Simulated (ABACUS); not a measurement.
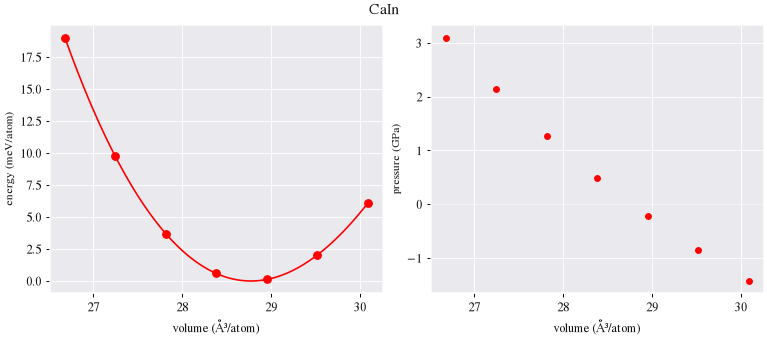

**Figure.** Energy and pressure against volume for CaIn, space group Pm-3m (No. 221).

A third-order Birch–Murnaghan fit gives V0 = 28.77 Å³/atom, B0 = 35.1 GPa and B′ = 4.3. The energy is 19.02 meV/atom at volume 26.68 Å³/atom and 6.07 meV/atom at 30.09 Å³/atom; the lowest computed point is at volume 28.95 Å³/atom (0.12 meV/atom). The pressure falls from 3.10 GPa at volume 26.68 Å³/atom to −1.43 GPa at 30.09 Å³/atom, and changes sign near 28.78 Å³/atom.

Computed with ABACUS 3.10.1: DFT in plane waves or numerical atomic orbitals with pseudopotentials, no spin polarisation; energies at scaled volumes of the given cell, shape and fractions fixed, counted from the fit's minimum, third-order Birch-Murnaghan fit. Level: PBE.

k mesh 7×7×7; occupations Fermi–Dirac; smearing width 0.05 eV; potentials PseudoDojo NC SR 0.4.1 PBE standard; wave cutoff 966 eV; density cutoff 3864 eV; program settings basis pw.

Cell as given: a = 3.843 Å, b = 3.843 Å, c = 3.843 Å, α = 90.00°, β = 90.00°, γ = 90.00°; 2 atoms.

Run times: 8 timed runs behind this (PBE equation of state; inputs of 2 atoms) took 3.1 to 23 s of wall time each (median 3.2 s), on 4 MPI ranks of Intel Xeon Platinum 8559C (Emerald Rapids). Launch command: `OMP_NUM_THREADS=1 mpirun -np 4 abacus > log`. The hosts were shared, so the times are rough.
